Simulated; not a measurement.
Cell and atoms:

```yaml
crystal:
  lattice:
    - [4.45586, 0.00000, 0.00000]
    - [-2.22793, 3.85889, 0.00000]
    - [0.00000, 0.00000, 10.59669]
  atoms:
    - { symbol: Ga, position: [0.33333, 0.66667, 0.66384] }
    - { symbol: Sb, position: [0.33333, 0.66667, 0.41950] }
    - { symbol: Ga, position: [0.00000, 0.00000, 0.99717] }
    - { symbol: Sb, position: [0.00000, 0.00000, 0.75283] }
    - { symbol: Ga, position: [0.66667, 0.33333, 0.33050] }
    - { symbol: Sb, position: [0.66667, 0.33333, 0.08616] }
```

Q: Describe what this structure looks like.

A: Its composition is GaSb. The lattice is rhombohedral (trigonal R) and the space group R3m (No. 160). Cell content 3 Ga, 3 Sb; Z = 3. The neighbours of Ga are four Sb in a tetrahedral arrangement at 2.59 to 2.74 Å. The coordination shell of Sb holds four Ga in a tetrahedral arrangement at 2.59 to 2.74 Å. The bonds build a three-dimensional framework.

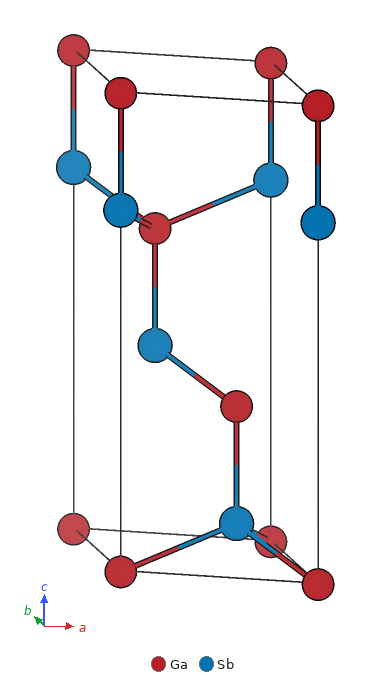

Ball-and-stick drawing of the structure, looking slightly off an axis. One conventional unit cell is framed, with atoms on its boundary repeated. Colours: gallium red, antimony blue.

Origin of the cell: a structure as deposited in the Crystallography Open Database. The cell was then strained or its atoms displaced on purpose. It was run through an electronic-structure code as a DFT input.

Cost: the PBEsol single point behind this (2 atoms in its input) took 97 s (wall time) on one thread (processor not recorded). The program was a development build.
